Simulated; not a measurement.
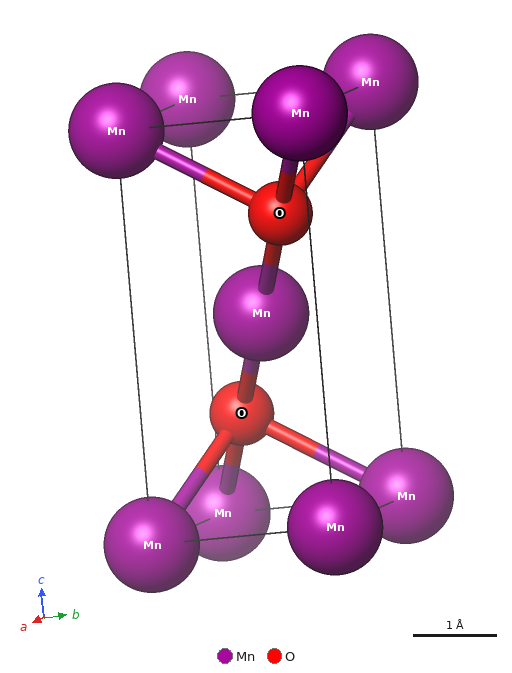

View slightly off an axis, drawn as a ball-and-stick model. The parallelepiped is the unit cell.

Connected in the drawing: Mn–O up to 2.67 Å (cut-off distances).

Question: Find the formula by counting the atoms in the cell.

Answer: MnO. The cell holds 2 Mn, 2 O, counting shared atoms by their share.

Question: How do the bonded atoms link up through the crystal?

Answer: The bonds build a three-dimensional framework.

Question: Which ideal structure underlies this cell?

Answer: Strictly the space group is R-3m (No. 166, within 0.01 Å). It is a distorted form of a face-centred cubic structure, space group Fm-3m (No. 225) within 0.25 Å: rock salt (NaCl type).

The initial geometry was a structure as deposited in the Crystallography Open Database. Earlier steps of the study, as a rule a relaxation of our own, may have changed the cell and positions, so they can lie some per cent off the listed ones. It was run through an electronic-structure code as a DFT input.

A run of the PBE+U single point with spin-orbit coupling behind this (4 atoms in its input) took 56 s (wall time) on 4 threads of Arm Neoverse V2, with a peak memory of 1.9 GiB. The host was shared, so the time is rough. The program was a development build.
